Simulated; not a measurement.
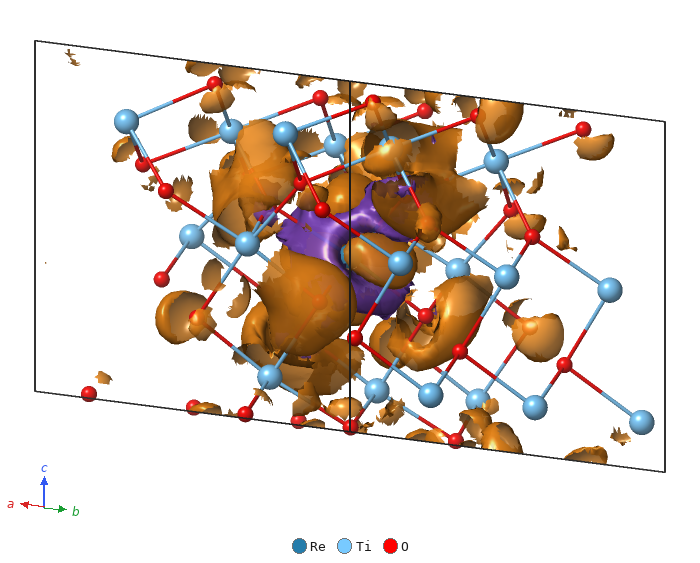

The picture shows: Re on a titanium site in TiO2 (54-site supercell, charge +1 at the neutral defect's positions). Change of density from the neutral defect, for each electron removed, positive where density is lost: orange surfaces at +0.004 and purple ones at −0.004 1/Å³, in the supercell (defect at the centre) seen along [110] (the regions close to the nuclei are left out). Cores are masked to 0.9 Å (Re), 1.0 Å (Ti) and 0.6 Å (O).

Host space group P1; k mesh 2×1×2, Gaussian smearing of 0.05 eV; spin-polarised; the charge is compensated by a uniform background, with no correction for the cell's size. The host cell comes from a database of computed structures, not from a measurement. Periodic copies of the defect are only 7.2 Å apart, so its states may overlap. The defect started at one place with small seeded moments; other sites and spin states weren't tried.

Method: DFT PBE, scalar-relativistic, plane waves, PAW.

In a PAW calculation such maps are meaningful between the atoms, not at the nuclei.

### Does the defect hold the charge?

The map is the change of the whole density, so it holds the host's screening as well as the carrier: about 25 % of it stands above the even share that like atoms far from the site hold, and about 30 % lies on the seven atoms within 2.1 Å of the site, out of 54. The largest shares are on the Re atom at the site (10 %). Shares are sums over atomic cells sized by the Bader volumes. The moment goes from 3.0 to 2.0 μB. The moment changes by about one μB, so the electron removed is of one spin; this alone doesn't say whether it belongs to the defect or to a host band.

Run times: 94 s (charged defect), 5.9 s (perfect supercell) and 95 s (neutral defect), on 8 threads of Arm Neoverse V2 (shared host).
